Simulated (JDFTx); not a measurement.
# Geometry relaxation, with input and output: BN

BN (I-4m2, 2 atoms in the cell), computed with Kohn-Sham DFT of a periodic cell, PBEsol, PseudoDojo-SR-PBEsol-0.4.1-standard, no spin polarisation (JDFTx 1.7.0 (patched build)).

The structure derives from a Materials Project entry. It belongs to a series of runs on one base structure; here: relaxed cell strained by -0.01 in Voigt component 1.

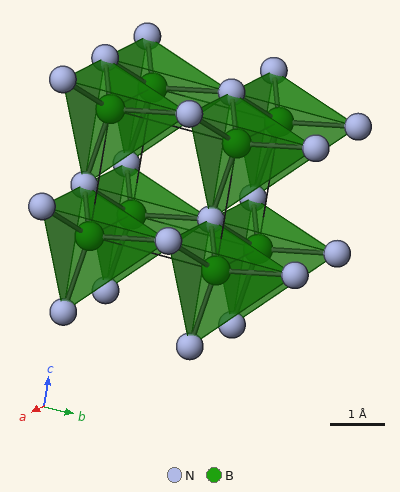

Figure 1. The starting structure (polyhedral view of the reduced cell, seen slightly off an axis; polyhedra are completed across the faces of the cell).

## Input file
```
lattice \
    0.0000000000     3.3744545992     3.3744545992 \
    3.4085399991     0.0000000000     3.4085399991 \
    3.4085399991     3.4085399991     0.0000000000
coords-type Lattice
ion N      0.2499999900     0.2499999900     0.2499999900 1
ion B      0.0000000000     0.0000000000     0.0000000000 1

ion-species pseudo/N.upf
ion-species pseudo/B.upf
elec-cutoff 42 336
elec-ex-corr gga-PBEsol
kpoint-folding 13 13 13
elec-smearing Fermi 0.0018374661
elec-n-bands 9
electronic-SCF nIterations 100 energyDiffThreshold 1e-10
electronic-minimize nIterations 30 energyDiffThreshold 1e-7
forces-output-coords Cartesian
ionic-minimize nIterations 20 energyDiffThreshold 1e-8 knormThreshold 2e-5

dump-name run.$VAR
dump End Ecomponents EigStats BandEigs Kpoints Forces Stress ElecDensity Dtot KEdensity
```

Hardware: 1 thread of Intel Xeon (Sapphire Rapids), 16 GiB of memory available, shared host.

Launched with:
```bash
jdftx -c 1 -i BN.in -o BN.out
```

## Output
```
*************** JDFTx 1.7.0 (patched build) ***************

Input parsed successfully to the following command list (including defaults):
[... the input with its defaults ...]

---------- Setting up symmetries ----------

Non-trivial transmission matrix:
[   1   0   0  ]
[  -1   1   0  ]
[   0   0   1  ]
with reduced lattice vectors:
[     -3.374455      3.374455      3.374455  ]
[      3.408540      0.000000      3.408540  ]
[      0.000000      3.408540      0.000000  ]

Found 16 point-group symmetries of the bravais lattice
Found 8 space-group symmetries with basis
Applied RMS atom displacement 5.88415e-08 bohrs to make symmetries exact.

---------- Initializing the Grid ----------
R =
[            0      3.37445      3.37445  ]
[      3.40854            0      3.40854  ]
[      3.40854      3.40854            0  ]
unit cell volume = 78.4098
G =
[  -0.930993   0.921683   0.921683  ]
[   0.930993  -0.921683   0.921683  ]
[   0.930993   0.921683  -0.921683  ]
Minimum fftbox size, Smin = [  40  40  40  ]
Chosen fftbox size, S = [  40  40  40  ]

---------- Initializing tighter grid for wavefunction operations ----------
R =
[            0      3.37445      3.37445  ]
[      3.40854            0      3.40854  ]
[      3.40854      3.40854            0  ]
unit cell volume = 78.4098
G =
[  -0.930993   0.921683   0.921683  ]
[   0.930993  -0.921683   0.921683  ]
[   0.930993   0.921683  -0.921683  ]
Minimum fftbox size, Smin = [  32  28  28  ]
Chosen fftbox size, S = [  32  32  32  ]

---------- Exchange Correlation functional ----------
Initalized PBEsol GGA exchange.
Initalized PBEsol GGA correlation.

---------- Setting up pseudopotentials ----------
Width of ionic core gaussian charges (only for fluid interactions / plotting) set to 0

Reading pseudopotential file 'pseudo/N.upf':
  'N' pseudopotential, 'PBESOL' functional
  Generated using ONCVPSP code by D. R. Hamann
  5 valence electrons, 2 orbitals, 4 projectors, 1001 radial grid points, with lMax = 1
    2S    l: 0   occupation:  2.0   eigenvalue: -0.678237
    2P    l: 1   occupation:  3.0   eigenvalue: -0.258576
  Core radius for overlap checks: 1.31 bohrs.

Reading pseudopotential file 'pseudo/B.upf':
  'B' pseudopotential, 'PBESOL' functional
  Generated using ONCVPSP code by D. R. Hamann
  3 valence electrons, 2 orbitals, 4 projectors, 1001 radial grid points, with lMax = 1
    2S    l: 0   occupation:  2.0   eigenvalue: -0.344017
    2P    l: 1   occupation:  1.0   eigenvalue: -0.130657
  Core radius for overlap checks: 1.18 bohrs.

Initialized 2 species with 2 total atoms.

Folded 1 k-points by 13x13x13 to 2197 k-points.

---------- Setting up k-points, bands, fillings ----------
Adding inversion symmetry to k-mesh for non-inversion-symmetric unit cell.
Reduced to 196 k-points under symmetry.
Computing the number of bands and number of electrons
Calculating initial fillings.
nElectrons:   8.000000   nBands: 9   nStates: 196

----- Setting up reduced wavefunction bases (one per k-point) -----
average nbasis = 1019.209 , ideal nbasis = 1019.385

---------- Setting up ewald sum ----------
Optimum gaussian width for ewald sums = 1.542918 bohr.
Real space sum over 1331 unit cells with max indices [  5  5  5  ]
Reciprocal space sum over 2197 terms with max indices [  6  6  6  ]

---------- Allocating electronic variables ----------
Initializing wave functions:  linear combination of atomic orbitals
Note: number of bands (9) exceeds available atomic orbitals (8)
N pseudo-atom occupations:   s ( 2 )  p ( 3 )
B pseudo-atom occupations:   s ( 2 )  p ( 1 )
	FillingsUpdate:  mu: +0.604869247  nElectrons: 8.000000
LCAOMinimize: Iter:   0  F: -12.8171977574725293  |grad|_K:  2.923e-03  alpha:  1.000e+00
	FillingsUpdate:  mu: +0.599029694  nElectrons: 8.000000
LCAOMinimize: Iter:   1  F: -12.8466451963471009  |grad|_K:  1.611e-04  alpha:  4.110e-01  linmin: -4.884e-01  cgtest:  6.575e-01
LCAOMinimize: Encountered beta<0, resetting CG.
[... 6 lines of inner loops ...]
LCAOMinimize: Iter:   4  F: -12.8468071142953910  |grad|_K:  3.107e-07  alpha:  5.257e-01  linmin:  3.380e-05  cgtest: -8.072e-05
	FillingsUpdate:  mu: +0.598349672  nElectrons: 8.000000
LCAOMinimize: Iter:   5  F: -12.8468071148854168  |grad|_K:  9.324e-09  alpha:  7.700e-01  linmin:  1.811e-03  cgtest: -4.162e-03
LCAOMinimize: Converged (|Delta F|<1.000000e-06 for 2 iters).

-------- Electronic minimization -----------
Will mix electronic density at each iteration.
	FillingsUpdate:  mu: +0.598349672  nElectrons: 8.000000
	FillingsUpdate:  mu: +0.527767265  nElectrons: 8.000000
SCF: Cycle:  0   F: -12.894788234323597   dF: -4.798e-02   |Residual|: 4.897e-02   |deigs|: 2.284e-01
	FillingsUpdate:  mu: +0.529222312  nElectrons: 8.000000
SCF: Cycle:  1   F: -12.895134119263574   dF: -3.459e-04   |Residual|: 2.468e-02   |deigs|: 1.175e-02
	FillingsUpdate:  mu: +0.531110035  nElectrons: 8.000000
SCF: Cycle:  2   F: -12.895198319120935   dF: -6.420e-05   |Residual|: 1.997e-03   |deigs|: 3.852e-03
	FillingsUpdate:  mu: +0.531271408  nElectrons: 8.000000
SCF: Cycle:  3   F: -12.895198880504131   dF: -5.614e-07   |Residual|: 9.876e-04   |deigs|: 3.073e-04
	FillingsUpdate:  mu: +0.531379187  nElectrons: 8.000000
SCF: Cycle:  4   F: -12.895198992457106   dF: -1.120e-07   |Residual|: 7.346e-05   |deigs|: 1.561e-04
	FillingsUpdate:  mu: +0.531383581  nElectrons: 8.000000
SCF: Cycle:  5   F: -12.895199003873270   dF: -1.142e-08   |Residual|: 2.789e-05   |deigs|: 1.324e-04
	FillingsUpdate:  mu: +0.531387120  nElectrons: 8.000000
SCF: Cycle:  6   F: -12.895199006690909   dF: -2.818e-09   |Residual|: 6.115e-06   |deigs|: 8.441e-05
	FillingsUpdate:  mu: +0.531387803  nElectrons: 8.000000
SCF: Cycle:  7   F: -12.895199007310207   dF: -6.193e-10   |Residual|: 2.751e-06   |deigs|: 7.109e-05
	FillingsUpdate:  mu: +0.531387642  nElectrons: 8.000000
SCF: Cycle:  8   F: -12.895199007454927   dF: -1.447e-10   |Residual|: 1.192e-06   |deigs|: 6.966e-05
	FillingsUpdate:  mu: +0.531387603  nElectrons: 8.000000
SCF: Cycle:  9   F: -12.895199007486497   dF: -3.157e-11   |Residual|: 3.400e-07   |deigs|: 7.378e-05
	FillingsUpdate:  mu: +0.531387591  nElectrons: 8.000000
SCF: Cycle: 10   F: -12.895199007494456   dF: -7.960e-12   |Residual|: 4.389e-07   |deigs|: 1.189e-04
SCF: Converged (|Delta E|<1.000000e-10 for 2 iters).

Setting wave functions to eigenvectors of Hamiltonian

# Stress tensor in Cartesian coordinates [Eh/a0^3]:
[ -0.000271975            0            0  ]
[            0 -6.47581e-05            0  ]
[            0            0 -6.47581e-05  ]

# Ionic positions in lattice coordinates:
ion N   0.249999995000000   0.249999995000000   0.249999995000000 1
ion B  -0.000000005000000  -0.000000005000000  -0.000000005000000 1

# Forces in Cartesian coordinates:
force N   0.000000000000000   0.000000000000000   0.000000000000000 1
force B   0.000000000000000  -0.000000000000000  -0.000000000000000 1

# Energy components:
   Eewald =      -13.2424518838426337
       EH =        1.7514033605444759
     Eloc =       -5.8752111002734351
      Enl =       -1.0845968560232357
      Exc =       -4.3460555134379648
 Exc_core =        0.4768941718965996
       KE =        9.4248188136417390
-------------------------------------
     Etot =      -12.8951990074944547
       TS =        0.0000000000000012
-------------------------------------
        F =      -12.8951990074944565

IonicMinimize: Iter:   0  F: -12.895199007494456  |grad|_K:  2.484e-37
IonicMinimize: Converged (|grad|_K<2.000000e-05).

#--- Lowdin population analysis ---
# oxidation-state N -0.316
# oxidation-state B +0.341

Dumping 'run.eigStats' ...
	eMin: -0.332132 at state 0 ( [ +0.000000 +0.000000 +0.000000 ] spin 0 )
	HOMO: +0.421057 at state 0 ( [ +0.000000 +0.000000 +0.000000 ] spin 0 )
	mu  : +0.531388
	LUMO: +0.577518 at state 47 ( [ +0.000000 +0.461538 +0.461538 ] spin 0 )
	eMax: +1.330251 at state 0 ( [ +0.000000 +0.000000 +0.000000 ] spin 0 )
	HOMO-LUMO gap: +0.156460
	Optical gap  : +0.323157 at state 0 ( [ +0.000000 +0.000000 +0.000000 ] spin 0 )
Done!
```

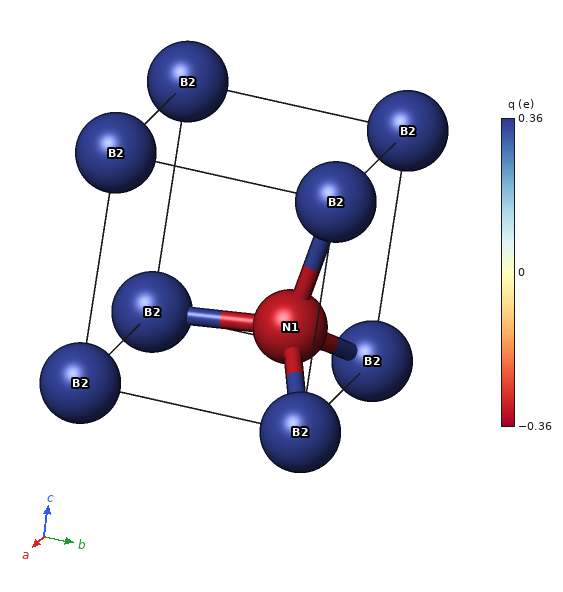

Figure 2. Löwdin charges, as the colour of each atom (ball-and-stick view of the reduced cell, seen slightly off an axis; atoms are numbered from 1 in the order of the input). By element: N −0.32 and B +0.34 e.

## Results in brief

| quantity | value |
| --- | --- |
| outcome | converged |
| space group (tolerance 0.01 Å) | I-4m2 (119) |
| electrons treated | 8 |
| free energy | −350.8962 eV |
| gap on the k-point mesh | 4.26 eV |
| pressure | 3.94 GPa |
| final volume | 11.62 Å³ |
| largest force (length of the vector) | under 0.001 eV/Å |
| wall time | 44 s |
| peak memory | 0.12 GiB |
